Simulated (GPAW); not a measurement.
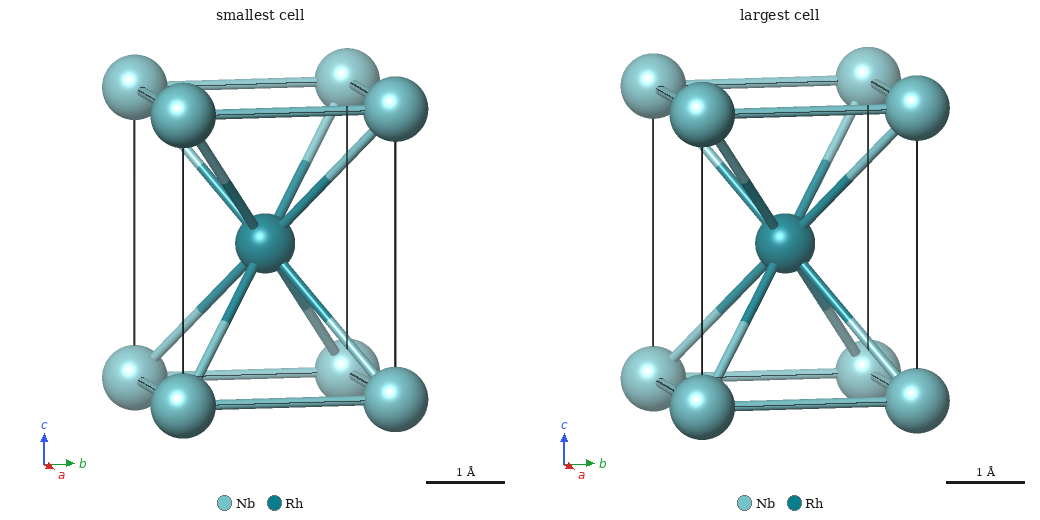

NbRh, CuAu (L1₀) type, space group P4/mmm (No. 123), relaxed (cell and atoms, zero pressure) with five choices of dispersion term on top of PBEsol; the smallest and the largest of the relaxed conventional cells are drawn to one scale (sticks follow a distance rule). The start was a structure as deposited in the Crystallography Open Database.

Alike in all runs: GPAW 26.7.0; functional PBEsol; potentials PAW data sets generated in the run's folder for this functional; cutoff 600 eV; k mesh 8 × 8 × 6 on the run's cell of 2 atoms; occupations fermi-dirac, width 0.05 eV; no spin polarisation; no spin-orbit coupling. All runs are metallic.

```tsv
level	volume (Å³/atom)	a (Å)	c (Å)
D3	14.94	2.810	3.784
none	15.34	2.839	3.806
D3(BJ)-ATM	14.99	2.815	3.783
D3(BJ)	14.88	2.807	3.777
D4	?	?	?
```

> Fill in the row of D4.

Volume 15.14 Å³/atom; a 2.826 Å; c 3.791 Å. That is between D3(BJ)-ATM and none in volume.

> Order the levels by the relaxed volume, smallest first.

D3(BJ) (14.88 Å³/atom), D3 (14.94 Å³/atom), D3(BJ)-ATM (14.99 Å³/atom), D4 (15.14 Å³/atom), none (15.34 Å³/atom). Rows within a few tenths of a per cent can't be told apart.

Caveat: later steps reuse the first step's grids; pairwise dispersion terms can overbind metals strongly.

Run times: 5 timed runs behind this (inputs of 2 atoms) needed 79 s to 2 min of wall time each (median 1.8 min), on one thread of Arm Neoverse V2. Of these: PBEsol cell relaxation, 79 s; PBEsol+D4 cell relaxation, 96 s; PBEsol+D3 cell relaxation, 1.8 min; PBEsol+D3(BJ) cell relaxation, 2 min. The times give a sense of scale, and aren't a controlled comparison. The hosts were shared with other jobs, which can slow a run.
